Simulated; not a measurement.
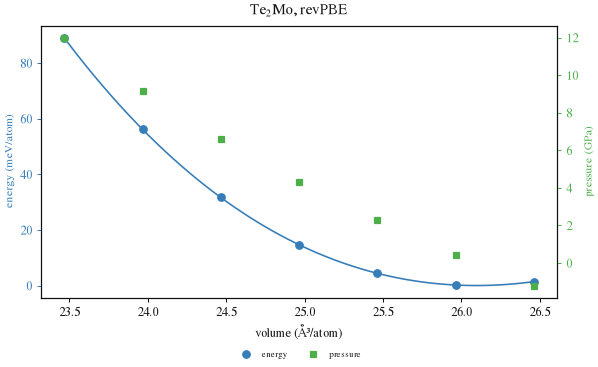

Figure. Energy and pressure against volume for Te₂Mo, space group P6_3/mmc (No. 194).

A third-order Birch–Murnaghan fit gives V0 = 26.09 Å³/atom, B0 = 88.6 GPa and B′ = 4.6. The energy is 89.01 meV/atom at volume 23.47 Å³/atom and 1.40 meV/atom at 26.46 Å³/atom; the lowest computed point is at volume 25.96 Å³/atom (0.18 meV/atom). The pressure falls from 11.98 GPa at volume 23.47 Å³/atom to −1.20 GPa at 26.46 Å³/atom, and changes sign near 26.10 Å³/atom.

Calculation: plane-wave DFT, no spin polarisation; energies at scaled volumes of the given cell, shape and fractions fixed, counted from the fit's minimum, third-order Birch-Murnaghan fit. Level: revPBE.

| setting | value |
| --- | --- |
| k mesh | 9×9×2 |
| occupations | Fermi–Dirac |
| smearing width | 0.05 eV |
| potentials | built-in PAW |
| wave cutoff | 420 eV |
| density cutoff | 1680 eV |

Structure:
```cif
data_structure
_symmetry_space_group_name_H-M 'P 1'
_symmetry_Int_Tables_number 1
_cell_length_a 3.5182
_cell_length_b 3.5182
_cell_length_c 13.9736
_cell_angle_alpha 90.000
_cell_angle_beta 90.000
_cell_angle_gamma 120.000
_cell_volume 149.79
loop_
_atom_site_label
_atom_site_type_symbol
_atom_site_fract_x
_atom_site_fract_y
_atom_site_fract_z
_atom_site_occupancy
Te1 Te 0.66667 0.33333 0.37900 1
Te2 Te 0.33333 0.66667 0.87900 1
Te3 Te 0.66667 0.33333 0.12100 1
Te4 Te 0.33333 0.66667 0.62100 1
Mo1 Mo 0.66667 0.33333 0.75000 1
Mo2 Mo 0.33333 0.66667 0.25000 1
```

Limits of the calculation: the functional was run on potentials made for another functional; shape and atomic fractions are frozen while scaling, which makes layered, chain and framework solids too stiff.

Run time: the revPBE equation of state behind this (6 atoms in its input) took 2 min (wall time) on 2 threads of Intel Xeon at 2.5 GHz (Skylake/Cascade Lake). The host was shared with other jobs. The program was a development build.
